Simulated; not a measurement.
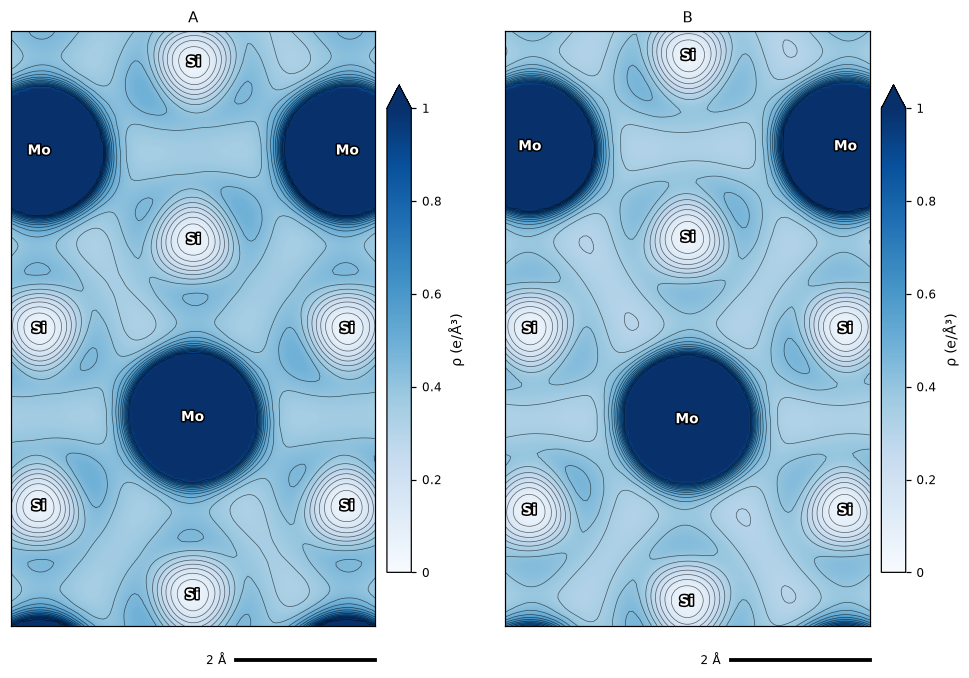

Si$_{2}$Mo. The valence charge density (pseudo) of two cells that differ in size, on the (001) plane of each (indices in the axes of the calculation cell), at one length scale and on one colour scale; one has 12.6 and the other 13.6 Å³ an atom.

These are results of DFT, PBE, PAW with the program's default frozen-core files, scalar-relativistic, not measurements.

The larger cell:

```
CELL_PARAMETERS angstrom
-1.60532 1.60532 3.94356
1.60532 -1.60532 3.94356
1.60532 1.60532 -3.94356
ATOMIC_POSITIONS crystal
Si 0.33300 0.33300 0.00000
Si 0.66700 0.66700 0.00000
Mo 0.00000 0.00000 0.00000
```

The smaller cell: a = 4.443 Å, b = 4.443 Å, c = 4.443 Å, α = 138.68°, β = 138.68°, γ = 59.86°.

### Which is the denser cell? Describe the effect of the change.

Panel A is the smaller cell, by 7 % in volume. From the larger cell to the smaller, the shortest Si–Mo contact goes from 2.62 to 2.56 Å, and the density at its midpoint from 0.4 to 0.44 e/Å³; the pressure goes from 0.1 to 18 GPa.

Run times: of two timed runs behind this (inputs of 3 atoms), the shorter took 34 s of wall time and the longer 35 s, on one thread of Arm Neoverse V1. Launch command: `dft run input.yaml --threads 1 --pin off --max-ram 6144MiB --backend cpu --events-out ev --progress --plain --runs-dir out`. The hosts were shared, and the program was a development build.
